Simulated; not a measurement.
## Run report: ZrS, geometry relaxation (part 1 of 3)

System: ZrS (slab, 24 atoms in the cell).
Method: DFT PBE, scalar-relativistic, plane waves, PAW, no spin polarisation.

The structure derives from an entry of the Crystallography Open Database. The input holds or restrains some coordinates. It belongs to a series of runs on one base structure; here: clean slab, lower half held.

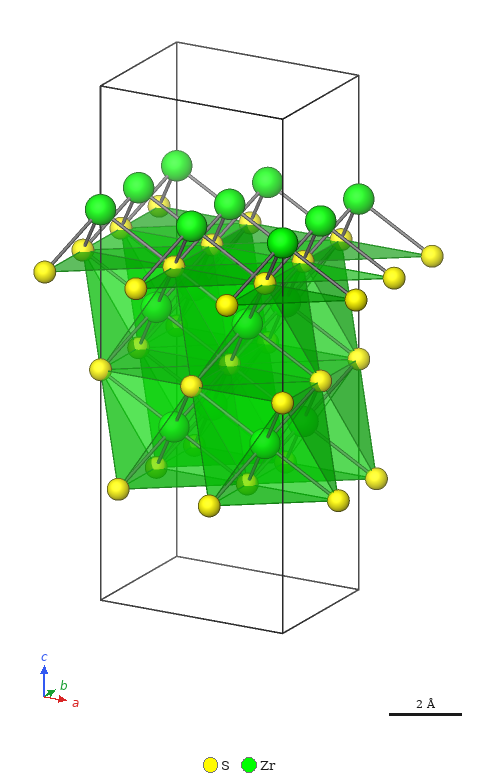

Figure 1. The starting structure (polyhedral view of the cell of the calculation, with the vacuum cut short, seen slightly off an axis; polyhedra are completed across the faces of the cell). An atom can appear more than once, as a periodic image.

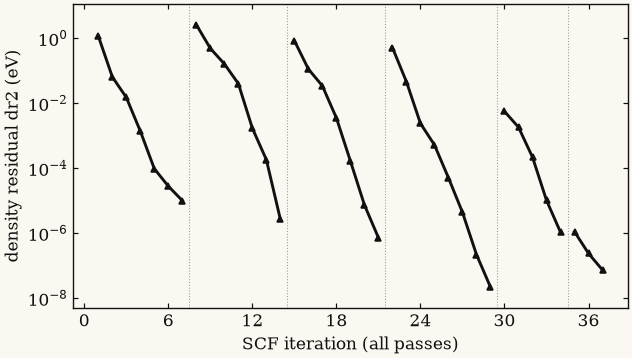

Figure 2. Convergence of the self-consistent field: density residual dr2 against the SCF iteration. The dotted lines part the SCF passes of the relaxation: geometry steps, rejected trials and re-solves on a re-selected basis. The 6 passes take 3 to 8 iterations each, 37 in all.

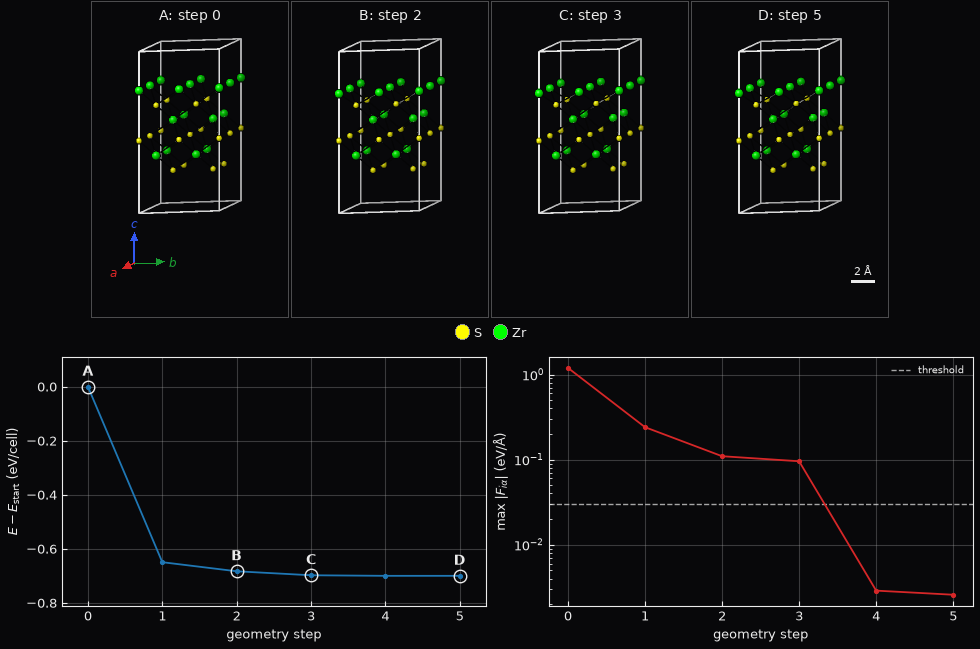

Figure 3. Frames of the restrained relaxation (ball-and-stick view of the cell of the calculation, with the vacuum cut short (origin shifted), seen slightly off an axis) above the curves, on which the letters mark them (the first geometry is step 0 here and step 1 in the log).

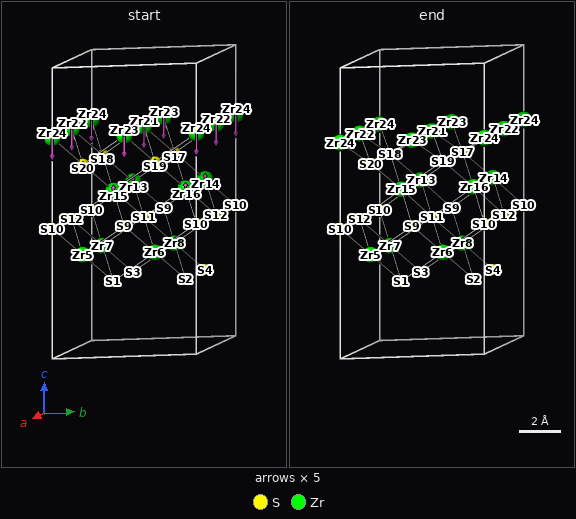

Figure 4. Before (left) and after (right) the restrained relaxation, at one scale (ball-and-stick view of the cell of the calculation, with the vacuum cut short (origin shifted), seen slightly off an axis). The pink arrows give the displacements, magnified 5 times. The energy falls by 0.700 eV per cell of the calculation in 5 geometry steps. The largest force component left free by the constraints goes from 1.2 to 0.0026 eV/Å. The largest moves, 0.24 Å, are those of Zr21, Zr22, Zr23 and Zr24. By element the largest moves are Zr 0.24 Å, S 0.04 Å. The cell stays as it was. Among the contacts that change: S17–Zr21 2.614 → 2.467 Å, S10–Zr13 2.614 → 2.652 Å, Zr13–S17 2.614 → 2.597 Å. Among the angles that change: Zr22–S20–Zr23 90.0° → 97.1°, S17–Zr21–S18 90.0° → 97.1°, Zr13–S20–Zr22 180.0° → 175.3°. (Atoms are counted from 1 in the order of the input.)

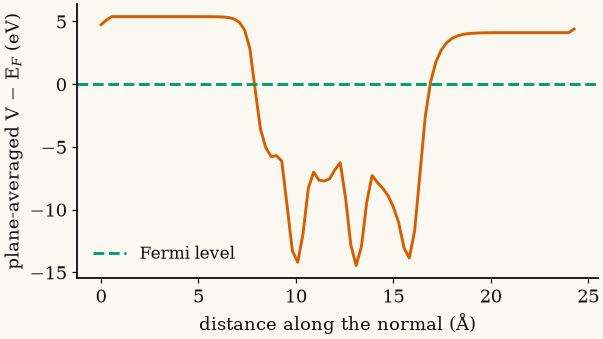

Figure 5. Plane average of the electrostatic potential energy of an electron across the cell, from the Fermi level. The vacuum level lies 4.11 eV above the Fermi level on the upper side and 5.38 eV on the lower.

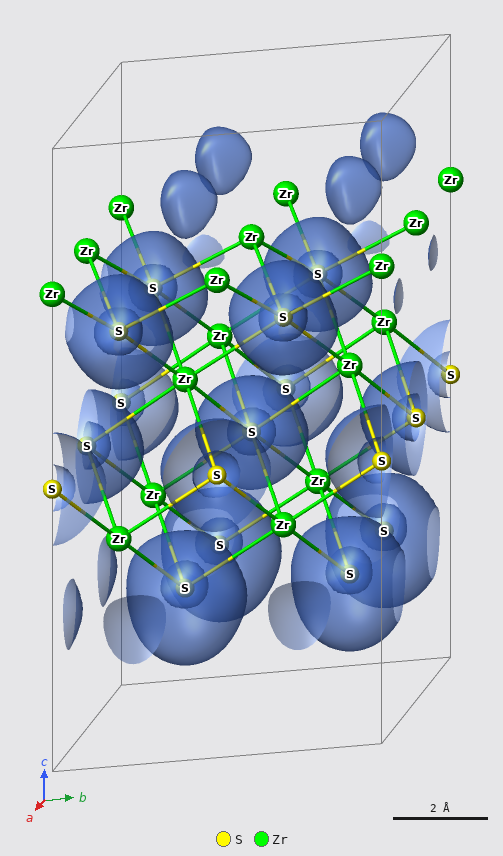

Figure 6. Isosurface of the electron localisation function at 0.65 (blue), seen slightly off an axis. Only the valence region is drawn (cores and ρ < 0.01 e/Å³ removed). Sticks mark near contacts. Profiles from the grid: Zr–S (2.47 Å): the ELF is about 0.25 at the midpoint; no shared pair; the contact is polar. Zr–S (2.60 Å): the ELF is about 0.20 at the midpoint (no shared pair; the contact is polar). The plotted fields are those of the smooth pseudo-waves, so they aren't physical inside the PAW spheres.

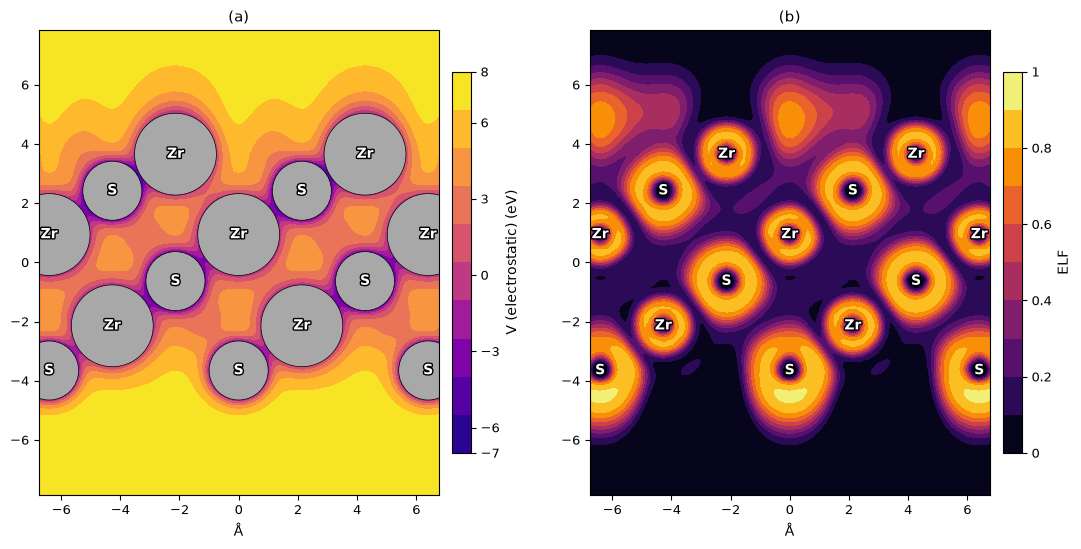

Figure 7. (a) electrostatic potential energy of an electron; (b) electron localisation function on the (110) plane of the calculation cell, a cut from vacuum to vacuum. Grey discs, where drawn, cover atomic cores. The section cuts through S and Zr sites. Zr–S (2.47 Å): the ELF is about 0.25 at the midpoint (no shared pair; the contact is polar). Zr–S (2.60 Å): the ELF is about 0.20 at the midpoint; a polar contact without a shared pair, in a metal. Zr–S (2.65 Å): the ELF is about 0.25 at the midpoint (a polar contact without a shared pair, in a metal). The strong features right at Zr lie inside the PAW spheres (semicore, d or f shells) and say nothing about bonding.

The input that produced these results follows, with the program's output.

### Input
```yaml
crystal:
  lattice:
    - [7.3942441816, 0.0, 0.0]
    - [-3.6971220908, 6.4036033031, 0.0]
    - [0.0, 0.0, 24.546718866]
  atoms:
    - { symbol: S, position: [0.1666666667, 0.3333333333, 0.3462784597] }
    - { symbol: S, position: [0.1666666667, 0.8333333333, 0.3462784597] }
    - { symbol: S, position: [0.6666666667, 0.3333333333, 0.3462784597] }
    - { symbol: S, position: [0.6666666667, 0.8333333333, 0.3462784597] }
    - { symbol: Zr, position: [0.3333333333, 0.1666666667, 0.4077670758] }
    - { symbol: Zr, position: [0.3333333333, 0.6666666667, 0.4077670758] }
    - { symbol: Zr, position: [0.8333333333, 0.1666666667, 0.4077670758] }
    - { symbol: Zr, position: [0.8333333333, 0.6666666667, 0.4077670758] }
    - { symbol: S, position: [0.5, 0.5, 0.4692556919] }
    - { symbol: S, position: [0.5, 0.0, 0.4692556919] }
    - { symbol: S, position: [0.0, 0.5, 0.4692556919] }
    - { symbol: S, position: [0.0, 0.0, 0.4692556919] }
    - { symbol: Zr, position: [0.6666666667, 0.3333333333, 0.5307443081] }
    - { symbol: Zr, position: [0.6666666667, 0.8333333333, 0.5307443081] }
    - { symbol: Zr, position: [0.1666666667, 0.3333333333, 0.5307443081] }
    - { symbol: Zr, position: [0.1666666667, 0.8333333333, 0.5307443081] }
    - { symbol: S, position: [0.8333333333, 0.6666666667, 0.5922329242] }
    - { symbol: S, position: [0.8333333333, 0.1666666667, 0.5922329242] }
    - { symbol: S, position: [0.3333333333, 0.6666666667, 0.5922329242] }
    - { symbol: S, position: [0.3333333333, 0.1666666667, 0.5922329242] }
    - { symbol: Zr, position: [0.0, 0.5, 0.6537215403] }
    - { symbol: Zr, position: [0.0, 0.0, 0.6537215403] }
    - { symbol: Zr, position: [0.5, 0.5, 0.6537215403] }
    - { symbol: Zr, position: [0.5, 0.0, 0.6537215403] }
basis:
  ecutwfc: 420
kpoints:
  mp_grid: { grid: [6, 6, 1] }
hamiltonian:
  xc: pbe
scf:
  occupations: { method: gaussian, width: 0.1 }
output:
  forces: true
  eigenvalues: true
  write_density: true
  write_potential: true
  elf: true
  volumetric_format: npy
relax:
  adjacent_minimum: "off"
  f_tol: 0.03
  max_steps: 70
  constraints: [{ sites: [0, 1, 2, 3, 4, 5, 6, 7, 8, 9, 10, 11] }]
efield:
  axis: 3
  dipole_correction: true
  ramp_width: 0.04
```

Launch command:
```bash
dft run input.yaml --threads 4 --pin off --max-ram 10240MiB --backend cpu --events-out ev --progress --plain --runs-dir out
```

### Log
```
Engine: dft, x86_64-unknown-linux-gnu
Pseudopotentials: kind: paw
Pseudopotential: S, paw, valence charge 6, recommended cutoff 420 eV (normal), S.paw
Pseudopotential: Zr, paw, valence charge 12, recommended cutoff 420 eV (normal), Zr.paw
Functional definition: PBE
  parameter kappa = 0.804
  parameter beta = 0.06672455060314922
  exchange = pbe_x(kappa = kappa, mu = beta*pi^2/3)
  correlation = pbe_c(beta = beta)
Crystal: 24 atoms, lattice volume = 1162.282 Å³
Basis set: ecut = 420 eV, 22859 PW (Γ), exchange–correlation on 100×100×360 points (8 copies of the dense FFT grid, shifted against one another)
Bands: 132, of which v1, the nominal top of the filled ones, is band 108 counted from 1 (107 counted from 0)
Symmetry: 24 space group operations
Space group: P3m1 (ITA 156), of the structure as read, at distance tolerance 1.1e-4 Å
k-points: 7 of 36 (time reversal used)
Non-local potential: S, projectors of the file, l = 0: 2, l = 1: 2, l = 2: 2
Non-local potential: Zr, projectors of the file, l = 0: 3, l = 1: 2, l = 2: 2, l = 3: 2
PAW form: soft (Blöchl's): semilocal exchange-correlation on the pseudo side does not see the compensation charge
PAW one-centre angular grid: S, 110 points (default); XC on 64 Gauss nodes
PAW one-centre angular grid: Zr, 590 points (default); XC on 64 Gauss nodes
Initial density: superposition of atomic densities (neutral atoms: chi_scale 0, normalization atom), corrected by the library's trained network
Initial wavefunctions: pseudopotential atomic-orbital guess
Functional: x = pbe(κ = 0.804, μ = 0.2195149727645171), c = pbe(β = 0.06672455060314922)
SCF iter   1: F=—  HF=-61057.516461 eV  |F-HF|=—  |Δ(HF+E_count)|=         —  Δρ=3.60e-3  dr2=1.17e0  ethr=1.77e-3  p=0.377 e·Å  D=5.86e-2 V/Å  ΔV_dip=-1.44 eV  dr2_dipole=9.79e-3  V_vac-E_F(+/−)=4.40/5.84 eV  ⟨swp⟩=9.0  Hψ=4362  notcnv=0
efield: sawtooth ramp at fractional position 0.9800 (placed from the atoms, in the widest stretch of the axis that holds none; the zero of the levels goes with the place), width 0.0400; the density the first Hamiltonian is built on has a dipole p = 0.377 e·Å; the dipole correction subtracts the counter field D = 5.86e-2 V/Å, which shifts the + side's vacuum level by -1.44 eV against the − side's; the planar-averaged density in the ramp window peaks in size at 2.3e-5 e/Å³
preconditioner: auto → LDOS  [metal: Δε(μ)=0.017 eV  Ē_g=7.019 eV  σ=0.100 eV  W_gap=0.09  n_scr=190 (ndim 8)  ℏωp=11.9 eV  f_vac=0.536  D(μ)=25.42/eV (n_scr^D=164)  β→1.0]
SCF iter   2: F=—  HF=-61057.412699 eV  |F-HF|=—  |Δ(HF+E_count)|=   1.04e-1  Δρ=1.79e-3  dr2=6.47e-2  ethr=5.42e-4  p=0.306 e·Å  D=4.77e-2 V/Å  ΔV_dip=-1.17 eV  dr2_dipole=1.61e-2  V_vac-E_F(+/−)=4.24/5.41 eV  ⟨swp⟩=2.0  Hψ=1310  notcnv=0  defer=77
SCF iter   3: F=—  HF=-61057.410442 eV  |F-HF|=—  |Δ(HF+E_count)|=   2.26e-3  Δρ=5.47e-4  dr2=1.50e-2  ethr=3.00e-5  p=0.333 e·Å  D=5.18e-2 V/Å  ΔV_dip=-1.27 eV  dr2_dipole=1.45e-3  V_vac-E_F(+/−)=4.22/5.49 eV  ⟨swp⟩=2.3  Hψ=1411  notcnv=0  defer=77
SCF iter   4: F=—  HF=-61057.408536 eV  |F-HF|=—  |Δ(HF+E_count)|=   1.91e-3  Δρ=2.03e-4  dr2=1.38e-3  ethr=6.94e-6  p=0.338 e·Å  D=5.26e-2 V/Å  ΔV_dip=-1.29 eV  dr2_dipole=1.96e-4  V_vac-E_F(+/−)=4.18/5.47 eV  ⟨swp⟩=2.9  Hψ=1458  notcnv=0  defer=54
SCF iter   5: F=—  HF=-61057.408420 eV  |F-HF|=—  |Δ(HF+E_count)|=   1.15e-4  Δρ=4.87e-5  dr2=9.60e-5  ethr=6.37e-7  p=0.341 e·Å  D=5.32e-2 V/Å  ΔV_dip=-1.31 eV  dr2_dipole=8.03e-8  V_vac-E_F(+/−)=4.17/5.48 eV  ⟨swp⟩=2.4  Hψ=1513  notcnv=0  defer=46
SCF iter   6: F=—  HF=-61057.408427 eV  |F-HF|=—  |Δ(HF+E_count)|=   6.13e-6  Δρ=2.20e-5  dr2=2.78e-5  ethr=1.04e-8  p=0.342 e·Å  D=5.33e-2 V/Å  ΔV_dip=-1.31 eV  dr2_dipole=6.02e-7  V_vac-E_F(+/−)=4.17/5.47 eV  ⟨swp⟩=25.4  Hψ=11292  notcnv=0
SCF iter   7: F=-61057.408424 eV  HF=-61057.408432 eV  |F-HF|=7.33e-6  |Δ(HF+E_count)|=   5.12e-6  Δρ=1.37e-5  dr2=1.00e-5  ethr=1.04e-8  p=0.343 e·Å  D=5.35e-2 V/Å  ΔV_dip=-1.31 eV  dr2_dipole=1.53e-6  V_vac-E_F(+/−)=4.16/5.47 eV  ⟨swp⟩=16.1  Hψ=8489  notcnv=0
SCF 1 converged in 7 iterations: F = -61057.408424 eV  dr2 = 1.00e-5
  greatest PAW one-centre occupation: 0.996 electrons in one spin orbital (limit 2), on the Zr atom at site 23 (counted from 0), in its partial waves of l = 0
relax step   1: F+E_penalty+E_count = -61057.40842436 eV  Δ(F+E_penalty+E_count) = +0.000e0 eV  max|allowed force component| = 1.200e0 eV/Å  Δτ_max = 0.0000 Å  (7 SCF iters, dr2 threshold 2.25e-5 eV, accepted)
Initial density: handed on by an earlier stage of this run
Initial wavefunctions: those handed on with the density
iter 1 solved again at ethr=1.09e-3 eV; its pass at ethr=3.10e-3 eV (dr2=2.35e0 eV) is discarded
SCF iter   1: F=—  HF=-61058.322015 eV  |F-HF|=—  |Δ(HF+E_count)|=         —  Δρ=5.97e-3  dr2=2.60e0  ethr=1.09e-3  p=0.343 e·Å  D=5.35e-2 V/Å  ΔV_dip=-1.31 eV  dr2_dipole=1.95e-1  V_vac-E_F(+/−)=4.23/5.54 eV  ⟨swp⟩=1.6  Hψ=3263  notcnv=0  defer=54
efield: sawtooth ramp at fractional position 0.9800 (handed on by an earlier solve), width 0.0400; the density the first Hamiltonian is built on has a dipole p = 0.343 e·Å; the dipole correction subtracts the counter field D = 5.35e-2 V/Å, which shifts the + side's vacuum level by -1.31 eV against the − side's; the planar-averaged density in the ramp window peaks in size at 2.6e-7 e/Å³
preconditioner: auto → LDOS  [metal: Δε(μ)=0.012 eV  Ē_g=7.158 eV  σ=0.100 eV  W_gap=0.07  n_scr=190 (ndim 8)  ℏωp=11.9 eV  f_vac=0.547  D(μ)=28.18/eV (n_scr^D=190)  β→1.0]
SCF iter   2: F=—  HF=-61058.116665 eV  |F-HF|=—  |Δ(HF+E_count)|=   2.05e-1  Δρ=3.43e-3  dr2=4.86e-1  ethr=1.09e-3  p=0.379 e·Å  D=5.90e-2 V/Å  ΔV_dip=-1.45 eV  dr2_dipole=1.43e-1  V_vac-E_F(+/−)=4.01/5.46 eV  ⟨swp⟩=3.0  Hψ=1475  notcnv=0  defer=54
SCF iter   3: F=—  HF=-61058.067441 eV  |F-HF|=—  |Δ(HF+E_count)|=   4.92e-2  Δρ=1.22e-3  dr2=1.62e-1  ethr=2.25e-4  p=0.350 e·Å  D=5.44e-2 V/Å  ΔV_dip=-1.34 eV  dr2_dipole=3.56e-2  V_vac-E_F(+/−)=4.12/5.45 eV  ⟨swp⟩=2.9  Hψ=1554  notcnv=0  defer=69
SCF iter   4: F=—  HF=-61058.059994 eV  |F-HF|=—  |Δ(HF+E_count)|=   7.45e-3  Δρ=6.12e-4  dr2=3.99e-2  ethr=7.49e-5  p=0.345 e·Å  D=5.38e-2 V/Å  ΔV_dip=-1.32 eV  dr2_dipole=1.25e-2  V_vac-E_F(+/−)=4.11/5.43 eV  ⟨swp⟩=2.1  Hψ=1125  notcnv=0  defer=78
SCF iter   5: F=—  HF=-61058.057645 eV  |F-HF|=—  |Δ(HF+E_count)|=   2.35e-3  Δρ=1.26e-4  dr2=1.69e-3  ethr=1.85e-5  p=0.342 e·Å  D=5.33e-2 V/Å  ΔV_dip=-1.31 eV  dr2_dipole=6.70e-4  V_vac-E_F(+/−)=4.11/5.42 eV  ⟨swp⟩=2.0  Hψ=1099  notcnv=0  defer=82
SCF iter   6: F=—  HF=-61058.057587 eV  |F-HF|=—  |Δ(HF+E_count)|=   5.86e-5  Δρ=3.66e-5  dr2=1.81e-4  ethr=7.85e-7  p=0.341 e·Å  D=5.31e-2 V/Å  ΔV_dip=-1.30 eV  dr2_dipole=8.20e-5  V_vac-E_F(+/−)=4.12/5.42 eV  ⟨swp⟩=2.4  Hψ=1230  notcnv=0  defer=82
SCF iter   7: F=-61058.057592 eV  HF=-61058.057592 eV  |F-HF|=1.34e-7  |Δ(HF+E_count)|=   5.54e-6  Δρ=1.24e-5  dr2=2.64e-6  ethr=4.17e-8  p=0.341 e·Å  D=5.30e-2 V/Å  ΔV_dip=-1.30 eV  dr2_dipole=4.01e-7  V_vac-E_F(+/−)=4.12/5.42 eV  ⟨swp⟩=25.3  Hψ=10292  notcnv=0
SCF 2 converged in 7 iterations: F = -61058.057592 eV  dr2 = 2.64e-6
relax step   2: F+E_penalty+E_count = -61058.05759227 eV  Δ(F+E_penalty+E_count) = -6.492e-1 eV  max|allowed force component| = 2.408e-1 eV/Å  Δτ_max = 0.1948 Å  (7 SCF iters, dr2 threshold 9.01e-5 eV, accepted)
```

Run time: a run of the PBE relaxation behind this (24 atoms in its input) took 3.9 min (wall time) on 4 threads of Intel Xeon Platinum 8259CL (Skylake/Cascade Lake), with a peak memory of 3.3 GiB. The host was shared, so the time is rough. The program was a development build.
